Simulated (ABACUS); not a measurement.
## MoSi2: band-structure run

System: MoSi2 (3 atoms in the cell).
Method: Kohn-Sham DFT of a periodic cell, LDA, PseudoDojo NC SR 0.4.1 LDA standard, no spin polarisation (ABACUS 3.10.1).

The structure derives from an entry of the Crystallography Open Database. It belongs to a series of runs on one base structure; here: bands on the converged density.

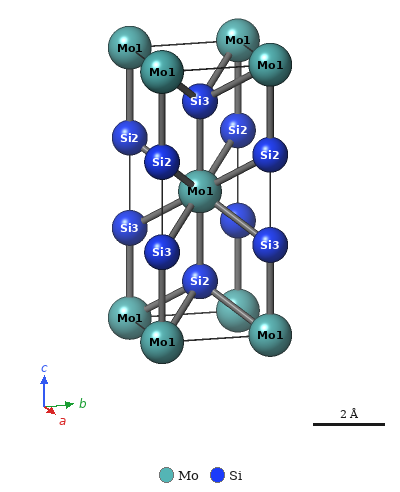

**Figure 1.** The structure (ball-and-stick view of the cell 2 times as large as that of the calculation, set on its symmetry axes, seen slightly off an axis; atoms are numbered from 1 in the order of the input). An atom can appear more than once, as a periodic image.

## The input
```
INPUT_PARAMETERS
suffix              Si2Mo
calculation         nscf
basis_type          pw
pseudo_dir          ./
symmetry            -1
dft_functional      pz
ecutwfc             81.0
pseudo_rcut         7
nspin               1
nbands              21
ks_solver           dav
smearing_method     fd
smearing_sigma      0.00367493
scf_thr             1e-08
scf_nmax            100
mixing_type         broyden
mixing_beta         0.7
init_chg            file
pw_diag_thr         1e-07
out_band            1
kpar                4
```

## File STRU
```
ATOMIC_SPECIES
Mo 95.9500 Mo.upf
Si 28.0850 Si.upf

LATTICE_CONSTANT
1.8897261246

LATTICE_VECTORS
-1.6000000000 1.6000000000 3.9305000000
1.6000000000 -1.6000000000 3.9305000000
1.6000000000 1.6000000000 -3.9305000000

ATOMIC_POSITIONS
Direct

Mo
0.0
1
0.0000000000 0.0000000000 0.0000000000 1 1 1

Si
0.0
2
0.6670000000 0.6670000000 0.0000000000 1 1 1
0.3330000000 0.3330000000 0.0000000000 1 1 1
```

## File KPT
```
K_POINTS
13
Line
0.00000000 0.00000000 0.00000000 10 // G
0.00000000 0.00000000 0.50000000 10 // X
-0.08285417 0.08285417 0.50000000 10 // Y
-0.29142708 0.29142708 0.29142708 10 // S
0.00000000 0.00000000 0.00000000 10 // G
0.50000000 0.50000000 -0.50000000 10 // Z
0.29142708 0.70857292 -0.29142708 10 // S1
0.00000000 0.50000000 0.00000000 10 // N
0.25000000 0.25000000 0.25000000 10 // P
0.50000000 0.50000000 -0.08285417 10 // Y1
0.50000000 0.50000000 -0.50000000 1 // Z
0.00000000 0.00000000 0.50000000 10 // X
0.25000000 0.25000000 0.25000000 1 // P
```

Launch command:
```bash
OMP_NUM_THREADS=1 mpirun -np 4 abacus > log
```

## The program's output
```
ABACUS v3.10.1

               Atomic-orbital Based Ab-initio Computation at UStc

 ------------------------------------------------------------------------------------

 READING GENERAL INFORMATION
                           global_out_dir = OUT.Si2Mo/
                           global_in_card = INPUT
                               pseudo_dir = ./
                              orbital_dir =
                                    DSIZE = 4
                                    GSIZE = 1

 READING UNITCELL INFORMATION
                                    ntype = 2
                  lattice constant (Bohr) = 1.88973
              lattice constant (Angstrom) = 1

 READING ATOM TYPE 1
                               atom label = Mo
                      L=0, number of zeta = 1
                      L=1, number of zeta = 1
                      L=2, number of zeta = 1
             number of atom for this type = 1

 READING ATOM TYPE 2
                               atom label = Si
                      L=0, number of zeta = 1
                      L=1, number of zeta = 1
                      L=2, number of zeta = 1
             number of atom for this type = 2

                        TOTAL ATOM NUMBER = 3
DIRECT COORDINATES
    atom                   x                   y                   z     mag                  vx                  vy                  vz
taud_Mo1            0.0000000000        0.0000000000        0.0000000000  0.0000        0.0000000000        0.0000000000        0.0000000000
taud_Si1            0.6670000000        0.6670000000        0.0000000000  0.0000        0.0000000000        0.0000000000        0.0000000000
taud_Si2            0.3330000000        0.3330000000        0.0000000000  0.0000        0.0000000000        0.0000000000        0.0000000000

                          Volume (Bohr^3) = 271.609
                             Volume (A^3) = 40.2483

 Lattice vectors: (Cartesian coordinate: in unit of a_0)
                 -1.6                +1.6             +3.9305
                 +1.6                -1.6             +3.9305
                 +1.6                +1.6             -3.9305
 Reciprocal vectors: (Cartesian coordinate: in unit of 2 pi/a_0)
                   +0             +0.3125            +0.12721
              +0.3125                  +0            +0.12721
              +0.3125             +0.3125                  +0
 The esolver type has been set to : ksdft_pw

                PAO radial cut off (Bohr) = 7

 Read in pseudopotential file is Mo.upf
                     pseudopotential type = NC
          exchange-correlation functional = SLAPWNOGXNOGC
                 nonlocal core correction = 1
                        valence electrons = 14
                                     lmax = 2
                           number of zeta = 4
                     number of projectors = 6
                           L of projector = 0
                           L of projector = 0
                           L of projector = 1
                           L of projector = 1
                           L of projector = 2
                           L of projector = 2
 XC functional updated to : pz
          exchange-correlation functional = PZ
                PAO radial cut off (Bohr) = 7

 Read in pseudopotential file is Si.upf
                     pseudopotential type = NC
          exchange-correlation functional = SLAPWNOGXNOGC
                 nonlocal core correction = 1
                        valence electrons = 4
                                     lmax = 2
                           number of zeta = 2
                     number of projectors = 6
                           L of projector = 0
                           L of projector = 0
                           L of projector = 1
                           L of projector = 1
                           L of projector = 2
                           L of projector = 2
 XC functional updated to : pz
          exchange-correlation functional = PZ
     initial pseudo atomic orbital number = 18

 SETUP THE ELECTRONS NUMBER
            electron number of element Mo = 14
      total electron number of element Mo = 14
            electron number of element Si = 4
      total electron number of element Si = 8
            AUTOSET number of electrons:  = 22
                           occupied bands = 11
                                   NBANDS = 21
                                   NLOCAL = 27

%%%%%%%%%%%%%%%%%%%%%%%%%%%%%%%%%%%%%%%%%%%%%%%%%%%%%%%%%%%%%%%%%%%%%%%%%%%%%%%%%%%%%%%%%%%%%%%%%%%%%%%%%%
 Warning: the number of valence electrons in pseudopotential > 6 for Mo: [Kr] 4d5 5s1
 Pseudopotentials with additional electrons can yield (more) accurate outcomes, but may be less efficient.
 If you're confident that your chosen pseudopotential is appropriate, you can safely ignore this warning.
%%%%%%%%%%%%%%%%%%%%%%%%%%%%%%%%%%%%%%%%%%%%%%%%%%%%%%%%%%%%%%%%%%%%%%%%%%%%%%%%%%%%%%%%%%%%%%%%%%%%%%%%%%

 SETUP THE PLANE WAVE BASIS
 energy cutoff for charge/potential (unit:Ry) = 324
            fft grid for charge/potential = [ 50, 50, 50 ]
                        fft grid division = [ 1, 1, 1 ]
        big fft grid for charge/potential = [ 50, 50, 50 ]
                                     nbxx = 125000
                                     nrxx = 125000

 SETUP PLANE WAVES FOR CHARGE/POTENTIAL
                    number of plane waves = 26811
                         number of sticks = 1639

 PARALLEL PW FOR CHARGE/POTENTIAL
     PROC   COLUMNS(POT)             PW
        1           1639          26811
 --------------- sum -------------------
        1           1639          26811
                            number of |g| = 1703
                                  max |g| = 29.2962
                                  min |g| = 0

----------- Double Check Mixing Parameters Begin ------------
mixing_type: broyden
mixing_beta: 0.7
mixing_gg0: 1
mixing_gg0_min: 0.1
mixing_ndim: 8
----------- Double Check Mixing Parameters End ------------

 SETUP K-POINTS
                                    nspin = 1
                                   nkstot = 112
K-POINTS DIRECT COORDINATES
 KPOINTS    DIRECT_X    DIRECT_Y    DIRECT_Z  WEIGHT
       1  0.00000000  0.00000000  0.00000000  1.0000
       2  0.00000000  0.00000000  0.05000000  1.0000
       3  0.00000000  0.00000000  0.10000000  1.0000
       4  0.00000000  0.00000000  0.15000000  1.0000
       5  0.00000000  0.00000000  0.20000000  1.0000
       6  0.00000000  0.00000000  0.25000000  1.0000
       7  0.00000000  0.00000000  0.30000000  1.0000
       8  0.00000000  0.00000000  0.35000000  1.0000
       9  0.00000000  0.00000000  0.40000000  1.0000
      10  0.00000000  0.00000000  0.45000000  1.0000
      11  0.00000000  0.00000000  0.50000000  1.0000
      12 -0.00828542  0.00828542  0.50000000  1.0000
      13 -0.01657083  0.01657083  0.50000000  1.0000
      14 -0.02485625  0.02485625  0.50000000  1.0000
      15 -0.03314167  0.03314167  0.50000000  1.0000
      16 -0.04142709  0.04142709  0.50000000  1.0000
      17 -0.04971250  0.04971250  0.50000000  1.0000
      18 -0.05799792  0.05799792  0.50000000  1.0000
      19 -0.06628334  0.06628334  0.50000000  1.0000
      20 -0.07456875  0.07456875  0.50000000  1.0000
      21 -0.08285417  0.08285417  0.50000000  1.0000
      22 -0.10371146  0.10371146  0.47914271  1.0000
      23 -0.12456875  0.12456875  0.45828542  1.0000
      24 -0.14542604  0.14542604  0.43742812  1.0000
      25 -0.16628333  0.16628333  0.41657083  1.0000
      26 -0.18714063  0.18714063  0.39571354  1.0000
      27 -0.20799792  0.20799792  0.37485625  1.0000
      28 -0.22885521  0.22885521  0.35399896  1.0000
      29 -0.24971250  0.24971250  0.33314166  1.0000
      30 -0.27056979  0.27056979  0.31228437  1.0000
[... 82 further k points ...]

           k-point number in this process = 28
       minimum distributed K point number = 28

[... K-POINTS CARTESIAN COORDINATES: 28 rows ...]

[... K-POINTS DIRECT COORDINATES: 28 rows ...]

 SETUP PLANE WAVES FOR WAVE FUNCTIONS
     energy cutoff for wavefunc (unit:Ry) = 81
              fft grid for wave functions = [ 50, 50, 50 ]
                    number of plane waves = 4231
                         number of sticks = 475

 PARALLEL PW FOR WAVE FUNCTIONS
     PROC   COLUMNS(POT)             PW
        1            475           4231
 --------------- sum -------------------
        1            475           4231

 SETUP NONLOCAL PSEUDOPOTENTIALS IN PLANE WAVE BASIS
 Mo non-local projectors:
 projector 1 L=0
 projector 2 L=0
 projector 3 L=1
 projector 4 L=1
 projector 5 L=2
 projector 6 L=2
 Si non-local projectors:
 projector 1 L=0
 projector 2 L=0
 projector 3 L=1
 projector 4 L=1
 projector 5 L=2
 projector 6 L=2
      TOTAL NUMBER OF NONLOCAL PROJECTORS = 54

 Init Non-Local PseudoPotential table :
 Init Non-Local-Pseudopotential done.

                                     npwx = 3413

 Make real space PAO into reciprocal space.
       max mesh points in Pseudopotential = 701
     dq(describe PAO in reciprocal space) = 0.01
                                    max q = 1084

 number of pseudo atomic orbitals for Mo is 4
WARNING: norm of atomic wavefunction # 3 of atomic type Mo is 0.999108, renormalized
WARNING: norm of atomic wavefunction # 4 of atomic type Mo is 0.990139, renormalized

 number of pseudo atomic orbitals for Si is 2
WARNING: norm of atomic wavefunction # 1 of atomic type Si is 0.999877, renormalized
WARNING: norm of atomic wavefunction # 2 of atomic type Si is 0.996323, renormalized

 -------------------------------------------
 NONSELF-CONSISTENT
 -------------------------------------------
                                 init_chg = file
 try to read charge from file
 Read in the charge density: OUT.Si2Mo//Si2Mo-CHARGE-DENSITY.restart

 PW ALGORITHM --------------- ION=   1  ELEC=   1--------------------------------
 k(1/112) Iter steps (avg)=15 threshold=1e-07
 k(2/112) Iter steps (avg)=15 threshold=1e-07
 k(3/112) Iter steps (avg)=14 threshold=1e-07
 k(4/112) Iter steps (avg)=18 threshold=1e-07
 k(5/112) Iter steps (avg)=17 threshold=1e-07
 k(6/112) Iter steps (avg)=18 threshold=1e-07
 k(7/112) Iter steps (avg)=19 threshold=1e-07
 k(8/112) Iter steps (avg)=22 threshold=1e-07
 k(9/112) Iter steps (avg)=24 threshold=1e-07
 k(10/112) Iter steps (avg)=20 threshold=1e-07
 k(11/112) Iter steps (avg)=19 threshold=1e-07
 k(12/112) Iter steps (avg)=20 threshold=1e-07
 k(13/112) Iter steps (avg)=19 threshold=1e-07
 k(14/112) Iter steps (avg)=16 threshold=1e-07
 k(15/112) Iter steps (avg)=17 threshold=1e-07
 k(16/112) Iter steps (avg)=16 threshold=1e-07
 k(17/112) Iter steps (avg)=16 threshold=1e-07
 k(18/112) Iter steps (avg)=17 threshold=1e-07
 k(19/112) Iter steps (avg)=17 threshold=1e-07
 k(20/112) Iter steps (avg)=17 threshold=1e-07
 k(21/112) Iter steps (avg)=17 threshold=1e-07
 k(22/112) Iter steps (avg)=19 threshold=1e-07
 k(23/112) Iter steps (avg)=16 threshold=1e-07
 k(24/112) Iter steps (avg)=14 threshold=1e-07
 k(25/112) Iter steps (avg)=13 threshold=1e-07
 k(26/112) Iter steps (avg)=12 threshold=1e-07
 k(27/112) Iter steps (avg)=13 threshold=1e-07
 k(28/112) Iter steps (avg)=16 threshold=1e-07
[... levels at 28 k points of this process ...]

 Density error is 0.00000000000
                          Error Threshold = 1.00000000000e-07
----------------------------------------------------------
     Energy           Rydberg                 eV
----------------------------------------------------------
 E_KohnSham     -157.9040721129      -2148.3951181379
 E_KS(sigma->0) -157.9039686202      -2148.3937100476
 E_Harris       -157.9040721129      -2148.3951181379
 E_band         -3.5883356875        -48.8218116871
 E_one_elec     -35.3424399389       -480.8585643921
 E_Hartree      30.0355700502        408.6548953606
 E_xc           -27.0964343202       -368.6659022379
 E_Ewald        -125.5005609185      -1707.5227306879
 E_entropy(-TS) -0.0002069854        -0.0028161806
 E_descf        0.0000000000         0.0000000000
 E_exx          0.0000000000         0.0000000000
 E_Fermi        1.1642436310         15.8403472419
----------------------------------------------------------

 charge density convergence is achieved
 final etot is -2148.3951181 eV
 EFERMI = 15.840347242 eV

 STATE ENERGY(eV) AND OCCUPATIONS    NSPIN == 1
 1/28 kpoint (Cartesian) = 0.0000 0.0000 0.0000 (3413 pws)
       1       -44.7651      0.0178571
       2       -18.9878      0.0178571
       3       -18.8787      0.0178571
       4       -18.8787      0.0178571
       5        2.41508      0.0178571
       6        9.51334      0.0178571
       7        12.3550      0.0178571
       8        12.7924      0.0178571
       9        13.1816      0.0178571
      10        13.1816      0.0178571
      11        16.2568    4.31052e-06
      12        18.8511    1.26089e-28
      13        19.0381    2.99649e-30
      14        19.4641    5.97251e-34
      15        19.4641    5.97251e-34
      16        19.8775    1.53349e-37
      17        20.8451    6.03505e-46
      18        20.8451    6.03504e-46
      19        26.2098        0.00000
      20        29.3795        0.00000
      21        29.4064        0.00000

 2/28 kpoint (Cartesian) = 0.015625 0.015625 0.0000 (3391 pws)
       1       -44.7642      0.0178571
       2       -18.9866      0.0178571
       3       -18.8850      0.0178571
       4       -18.8841      0.0178571
       5        2.49249      0.0178571
       6        9.58377      0.0178571
       7        12.0352      0.0178571
       8        12.8157      0.0178571
       9        12.9790      0.0178571
      10        13.5277      0.0178571
      11        15.9614     0.00145752
      12        18.5901    2.33203e-26
      13        19.1888    1.47126e-31
      14        19.3062    1.40479e-32
      15        19.4981    3.02631e-34
      16        20.0981    1.85987e-39
      17        21.0113    2.17618e-47
      18        21.2224    3.18785e-49
      19        26.5385        0.00000
      20        28.0391        0.00000
      21        29.1787        0.00000

 3/28 kpoint (Cartesian) = 0.031250 0.031250 0.0000 (3353 pws)
       1       -44.7615      0.0178571
       2       -18.9829      0.0178571
       3       -18.9030      0.0178571
       4       -18.8997      0.0178571
       5        2.72196      0.0178571
       6        9.78385      0.0178571
       7        11.5538      0.0178571
       8        12.4719      0.0178571
       9        12.8876      0.0178571
      10        14.0444      0.0178571
      11        15.2214      0.0178571
      12        18.1749    9.41455e-23
      13        19.1984    1.21421e-31
      14        19.4329    1.11565e-33
      15        19.5810    5.76485e-35
      16        20.3387    1.51138e-41
      17        21.6177    1.17513e-52
      18        21.9974    5.92385e-56
      19        26.0712        0.00000
      20        27.4303        0.00000
      21        28.7884        0.00000

 4/28 kpoint (Cartesian) = 0.046875 0.046875 0.0000 (3338 pws)
       1       -44.7575      0.0178571
       2       -18.9774      0.0178571
       3       -18.9302      0.0178571
       4       -18.9238      0.0178571
       5        3.09522      0.0178571
       6        10.0713      0.0178571
       7        11.1321      0.0178571
       8        11.8345      0.0178571
       9        13.0125      0.0178571
      10        14.3287      0.0178571
      11        14.3826      0.0178571
      12        17.9915    3.69318e-21
      13        19.2059    1.04395e-31
      14        19.5358    1.42531e-34
      15        19.6599    1.19059e-35
      16        20.4526    1.54910e-42
      17        22.7272    2.71158e-62
      18        22.7916    7.48243e-63
      19        24.1547    1.08208e-74
      20        28.5137        0.00000
      21        28.5248        0.00000

 5/28 kpoint (Cartesian) = 0.062500 0.062500 0.0000 (3350 pws)
       1       -44.7523      0.0178571
       2       -18.9704      0.0178571
       3       -18.9631      0.0178571
       4       -18.9542      0.0178571
       5        3.59838      0.0178571
       6        10.3403      0.0178571
       7        10.8069      0.0178571
       8        11.1860      0.0178571
       9        13.1947      0.0178571
      10        13.5541      0.0178571
      11        14.3935      0.0178571
      12        18.1850    7.69970e-23
      13        19.2426    5.01305e-32
      14        19.5178    2.04306e-34
      15        19.6646    1.08399e-35
      16        20.4801    8.94599e-43
      17        22.3994    1.90744e-59
      18        23.3218    1.85708e-67
      19        24.2031    4.11146e-75
      20        28.3523        0.00000
      21        28.4901        0.00000

 6/28 kpoint (Cartesian) = 0.078125 0.078125 0.0000 (3350 pws)
       1       -44.7467      0.0178571
       2       -18.9979      0.0178571
       3       -18.9877      0.0178571
       4       -18.9629      0.0178571
       5        4.21049      0.0178571
       6        10.3951      0.0178571
       7        10.5868      0.0178571
       8        10.5899      0.0178571
       9        13.1428      0.0178571
      10        13.4351      0.0178571
      11        14.1414      0.0178571
      12        18.6163    1.38215e-26
      13        19.1682    2.22045e-31
      14        19.4413    9.43201e-34
      15        19.5401    1.30585e-34
      16        20.3910    5.30866e-42
      17        21.0744    6.15486e-48
      18        23.4416    1.69204e-68
      19        25.9213        0.00000
      20        28.6861        0.00000
      21        28.7872        0.00000

[... levels at 22 further k points ...]

 --------------------------------------------
 !FINAL_ETOT_IS -2148.395118137918 eV
 --------------------------------------------

 Output bands in file: OUT.Si2Mo/BANDS_1.dat
```

## Standard output
```
ABACUS v3.10.1

               Atomic-orbital Based Ab-initio Computation at UStc

 dft_functional readin is: pz
 dft_functional in pseudopot file is: SLAPWNOGXNOGC
 Please make sure this is what you need
 dft_functional readin is: pz
 dft_functional in pseudopot file is: SLAPWNOGXNOGC
 Please make sure this is what you need

%%%%%%%%%%%%%%%%%%%%%%%%%%%%%%%%%%%%%%%%%%%%%%%%%%%%%%%%%%%%%%%%%%%%%%%%%%%%%%%%%%%%%%%%%%%%%%%%%%%%%%%%%
 Warning: the number of valence electrons in pseudopotential > 6 for Mo: [Kr] 4d5 5s1
 Pseudopotentials with additional electrons can yield (more) accurate outcomes, but may be less efficient.
 If you're confident that your chosen pseudopotential is appropriate, you can safely ignore this warning.
%%%%%%%%%%%%%%%%%%%%%%%%%%%%%%%%%%%%%%%%%%%%%%%%%%%%%%%%%%%%%%%%%%%%%%%%%%%%%%%%%%%%%%%%%%%%%%%%%%%%%%%%%

 UNIFORM GRID DIM        : 50 * 50 * 50
 UNIFORM GRID DIM(BIG)   : 50 * 50 * 50
 ---------------------------------------------------------
 ---------------------------------------------------------
 SPIN    KPOINTS         PROCESSORS  THREADS
 1       112             4           4
 ---------------------------------------------------------
 Use plane wave basis
 ---------------------------------------------------------
 ELEMENT NATOM       XC
 Mo      1
 Si      2
 ---------------------------------------------------------
 Initial plane wave basis and FFT box
 ---------------------------------------------------------
 -------------------------------------------
 NONSELF-CONSISTENT :
 -------------------------------------------
 START CHARGE      : file
 ITER       ETOT/eV          EDIFF/eV         DRHO     TIME/s
 DA1     -2.14839512e+03   0.00000000e+00   0.0000e+00  16.92
```

## Summary

| quantity | value |
| --- | --- |
| outcome | converged |
| space group (tolerance 0.01 Å) | I4/mmm (139) |
| electrons treated | 22 |
| hardware | 4 threads of AMD EPYC (Zen 3), 32 GiB of memory available, shared host |
| wall time | 19 s (CPU time 72 s) |
| peak memory | 0.48 GiB |
